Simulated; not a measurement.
## Band-structure calculation of LaNiO3 (part 1 of 2)

LaNiO3 (R-3c, 10 atoms in the cell), computed with DFT PBE, scalar-relativistic, plane waves, PAW, spin-polarised.

The structure derives from an entry of the Crystallography Open Database. Figures and captions count atoms from 1; the log counts them from 0 in places.

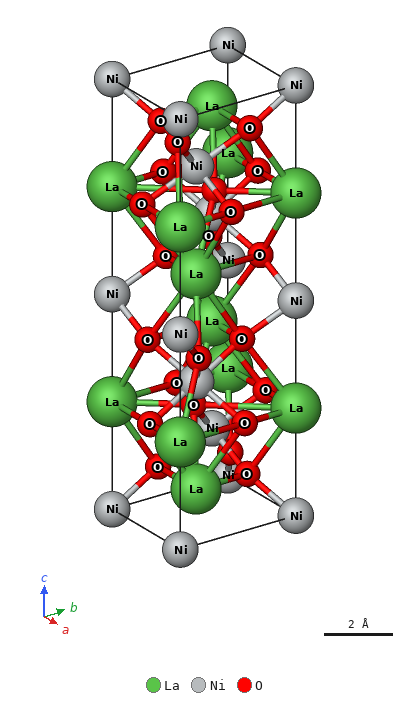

Fig. 1: The structure (ball-and-stick view of the cell 3 times as large as that of the calculation, set on its symmetry axes, seen slightly off an axis).

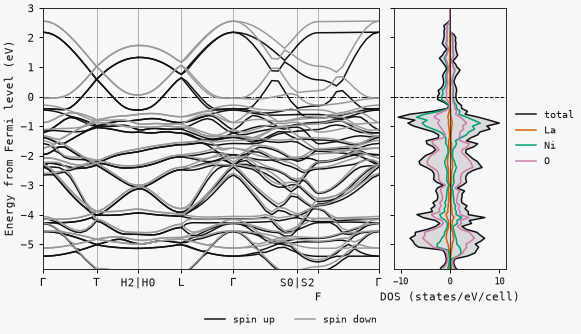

Fig. 2: Band structure along Γ–T–H2|H0–L–Γ–S0|S2–F–Γ and density of states (projected on Löwdin-orthogonalised atomic shells), with energies from the Fermi level. Bands cross the Fermi level: a metal at this level of theory.

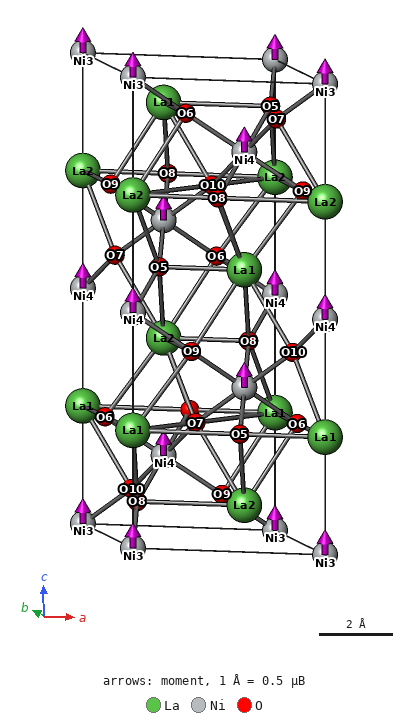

Fig. 3: Magnetic moments of the sites as pink arrows (ball-and-stick view of the cell 3 times as large as that of the calculation, set on its symmetry axes, seen slightly off an axis; atoms are numbered from 1 in the order of the input); small moments hardly show. The run is collinear, so the axis drawn is arbitrary. Site moments: Ni3, Ni4 (0.36 μB). They are counted near the atoms and needn't add up to the moment of the cell.

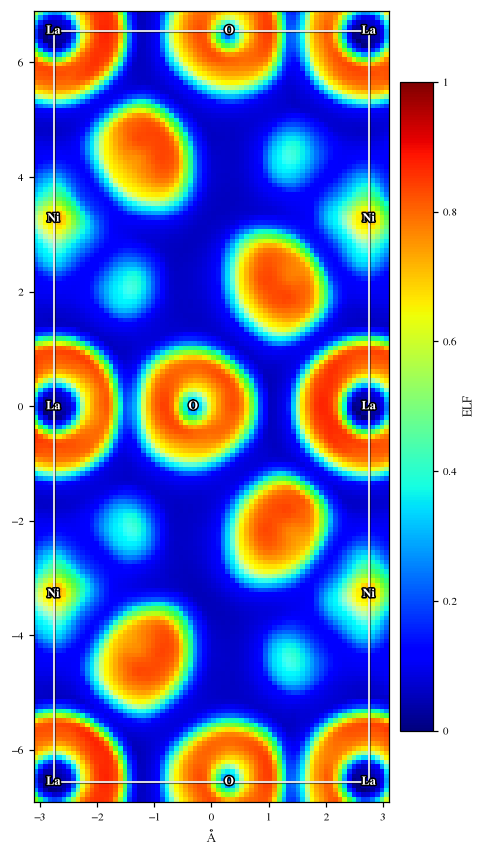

Fig. 4: ELF on the (010) plane of the conventional cell. Atoms in the plane: La, Ni and O. La–O (2.44 Å): the ELF is about 0.25 at the midpoint; no shared pair; the contact is polar. The strong features right at La and Ni lie inside the PAW spheres (semicore, d or f shells) and say nothing about bonding. The plotted fields are those of the smooth pseudo-waves, so they aren't physical inside the PAW spheres.

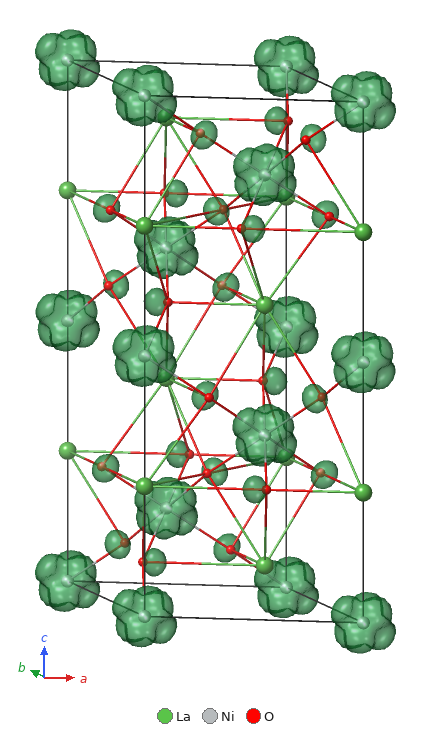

Fig. 5: Isosurfaces of the spin density at +0.03 (green) and −0.03 e/Å³ (red), seen slightly off an axis. Sticks mark near contacts. The outline is the cell set on symmetry axes. The cell of the calculation (10 atoms) carries 0.9 μB net. Only one sign reaches the isovalue.

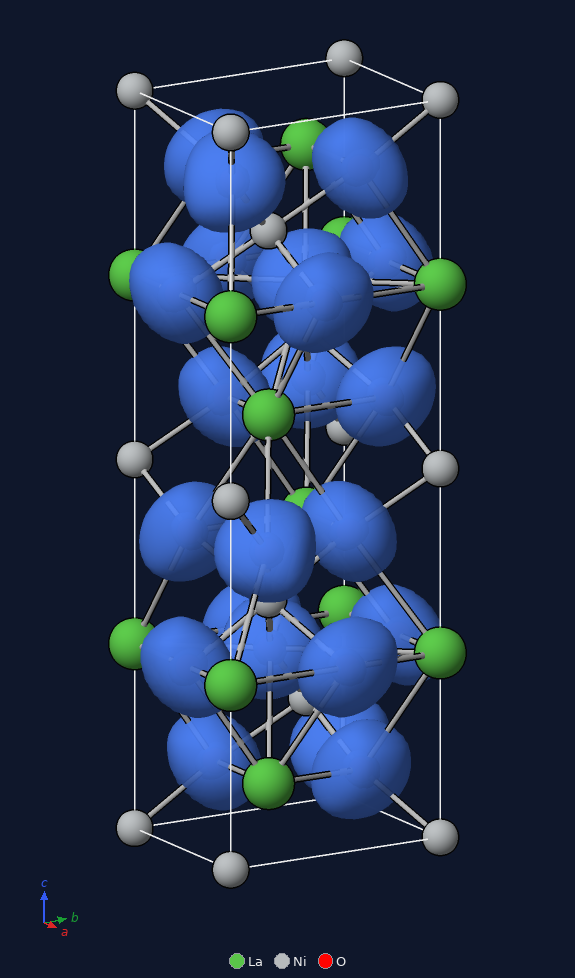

Fig. 6: Isosurface of the electron localisation function at 0.65 (blue), seen slightly off an axis. Only the valence region is drawn (cores and ρ < 0.01 e/Å³ removed). Sticks mark near contacts. The outline is the cell set on symmetry axes. Profiles from the grid: Ni–O (1.95 Å): the ELF is about 0.20 at the midpoint; no shared pair; the contact is polar. La–O (2.44 Å): the ELF is about 0.25 at the midpoint; no shared pair; the contact is polar.

The input that produced these results follows, with the program's output.

Input file:
```yaml
crystal:
  lattice:
    - [2.7520293623, 1.5888848932, 4.3695602813]
    - [-2.7520293623, 1.5888848932, 4.3695602813]
    - [0.0, -3.1777697863, 4.3695602813]
  atoms:
    - { symbol: La, position: [0.25, 0.25, 0.25] }
    - { symbol: La, position: [0.75, 0.75, 0.75] }
    - { symbol: Ni, position: [0.0, 0.0, 0.0], spin: 0.4 }
    - { symbol: Ni, position: [0.5, 0.5, 0.5], spin: 0.4 }
    - { symbol: O, position: [0.8070862042, 0.6929137958, 0.25] }
    - { symbol: O, position: [0.25, 0.8070862042, 0.6929137958] }
    - { symbol: O, position: [0.6929137958, 0.25, 0.8070862042] }
    - { symbol: O, position: [0.1929137958, 0.3070862042, 0.75] }
    - { symbol: O, position: [0.75, 0.1929137958, 0.3070862042] }
    - { symbol: O, position: [0.3070862042, 0.75, 0.1929137958] }
basis:
  ecutwfc: 420
  ecutrho_ratio: 4
kpoints:
  mp_grid: { grid: [6, 6, 6] }
  band_path:
    path:
      - [[0.0, 0.0, 0.0], [0.5, 0.5, 0.5], [0.74518418, 0.25481582, 0.5]]
      - [[0.5, -0.25481582, 0.25481582], [0.5, 0.0, 0.0], [0.0, 0.0, 0.0], [0.37740791, -0.37740791, 0.0]]
      - [[0.62259209, 0.0, 0.37740791], [0.5, 0.0, 0.5], [0.0, 0.0, 0.0]]
    npoints: 10
hamiltonian:
  xc: pbe
scf:
  occupations: { method: gaussian, width: 0.05 }
  lower_state_search: "off"
  n_extra_bands: 36
output:
  forces: true
  stress: true
  eigenvalues: true
  populations: true
  hubbard: { sites: [{ species: La, l: f }] }
  dos: { projected: true, de: 0.02, nscf_kmesh: { grid: [9, 9, 9] } }
  bader: false
  write_density: true
  write_potential: true
  elf: true
  volumetric_format: npy
magnetization:
  spin_polarized: true
checkpoint:
  read: start.run
  write: ck
  compress: false
  write_wavefunctions: false
  write_every: 100000
```

Command:
```bash
dft run input.yaml --threads 4 --pin off --max-ram 8192MiB --backend cpu --events-out ev --progress --plain --runs-dir out
```

Output:
```
Warning: checkpoint.read: spin seed differs: saved 479767115d46…, current 8f1468e89b1d…; the loaded state replaces the seed-built initial guess (but the starting_ns of a DFT+U solve that opens without the state's occupation matrices), so the run may converge into the producing seed's basin, or, where the symmetry group that follows from this deck's starting moments and starting_ns does not hold the saved magnetisation, lose that magnetisation at its first build. Where atoms have moved since the state was saved, this difference can also decide whether moments are moved with them. A self-consistent run of this deck without the state starts from its starting moments and, under a DFT+U term, its starting_ns
La: projections on atomic orbitals take those of the free atom [Kr 4d10] 4f0 5s2 5p6 5d1 6s2, of charge +0.00 (hamiltonian.pseudopotentials.projection_atoms); the dataset's partial waves leave at most 1.9e-5 of an orbital's norm unspanned inside its sphere
scf.n_extra_bands = 36 over 47 filled bands (N_el = 94.0): the run solves 83 bands
Engine: dft, aarch64-unknown-linux-gnu
Pseudopotentials: kind: paw
Pseudopotential: La, paw, valence charge 11, recommended cutoff 420 eV (normal), La.paw
Pseudopotential: Ni, paw, valence charge 18, recommended cutoff 420 eV (normal), Ni.paw
Pseudopotential: O, paw, valence charge 6, recommended cutoff 420 eV (normal), O.paw
Functional definition: PBE
  parameter kappa = 0.804
  parameter beta = 0.06672455060314922
  exchange = pbe_x(kappa = kappa, mu = beta*pi^2/3)
  correlation = pbe_c(beta = beta)
Crystal: 10 atoms, lattice volume = 114.640 Å³
Basis set: ecut = 420 eV, 2217 PW (Γ), exchange–correlation on 80×80×80 points (8 copies of the dense FFT grid, shifted against one another)
Bands: 83, of which v1, the nominal top of the filled ones, is band 47 counted from 1 (46 counted from 0)
Symmetry: 12 space group operations
Space group: R-3c (ITA 167), of the structure as read, at distance tolerance 4.9e-5 Å
Magnetic group: BNS 167.103 (UNI 1333), of the structure as read, at distance tolerance 4.9e-5 Å
k-points: 32 of 216
Non-local potential: La, projectors of the file, l = 0: 3, l = 1: 2, l = 2: 2, l = 3: 3
Non-local potential: Ni, projectors of the file, l = 0: 3, l = 1: 2, l = 2: 3, l = 3: 1
Non-local potential: O, projectors of the file, l = 0: 2, l = 1: 2, l = 2: 1
PAW form: soft (Blöchl's): semilocal exchange-correlation on the pseudo side does not see the compensation charge
PAW one-centre angular grid: La, 590 points (default); XC on 64 Gauss nodes
PAW one-centre angular grid: Ni, 590 points (default); XC on 64 Gauss nodes
PAW one-centre angular grid: O, 110 points (default); XC on 64 Gauss nodes
Initial density: read from a saved state, or passed on in memory by an earlier SCF of this step, an earlier step, the calling program or the single point that the run made first
Starting moments: Σ|m| = 0.8 μB on 2 of 10 sites; this step starts from the density that it was given
Initial wavefunctions: pseudopotential atomic-orbital guess
Functional: x = pbe(κ = 0.804, μ = 0.2195149727645171), c = pbe(β = 0.06672455060314922)
iter 1 solved again at ethr=5.55e-8 eV; its pass at ethr=3.10e-3 eV (dr2=5.22e-5 eV) is discarded
```

Cost: the run behind this (10 atoms in its input, 2 SCF iterations) needed 40 s of wall time on 4 threads of Arm Neoverse V2, with a peak memory of 1.2 GiB. The host was shared, and the program was a development build.
